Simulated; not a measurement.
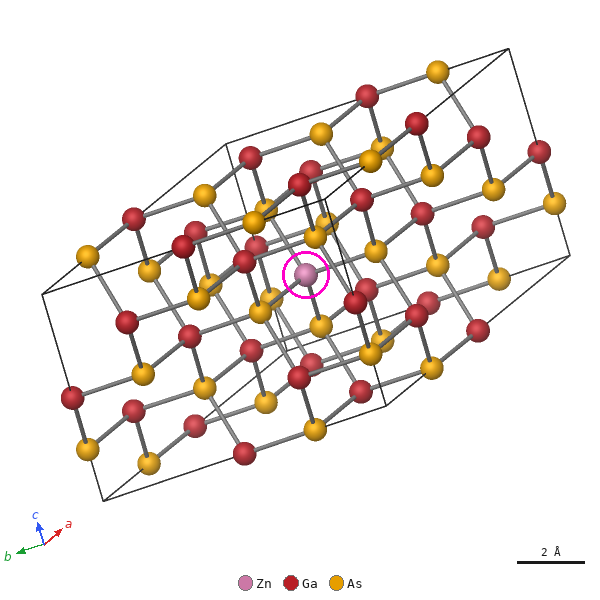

Ball-and-stick representation of a periodic structure, projected from a general direction. The wireframe shows the supercell. The host is GaAs, in a cell of 32 sites, and the cell carries a charge of -1. A ring marks the defect's site.

What defect is present?

Answer. Zinc on a gallium site (a substitutional impurity). It is bonded to four As in a tetrahedral arrangement at about 2.4 Å.

The atoms were relaxed in the host's cell with DFT PBEsol, scalar-relativistic, plane waves, PAW.

The PBEsol relaxation behind this (32 atoms in its input) needed 55 s of wall time on 8 threads of Arm Neoverse N1, with a peak memory of 2.3 GiB. The machine was shared, and the program was a development build.
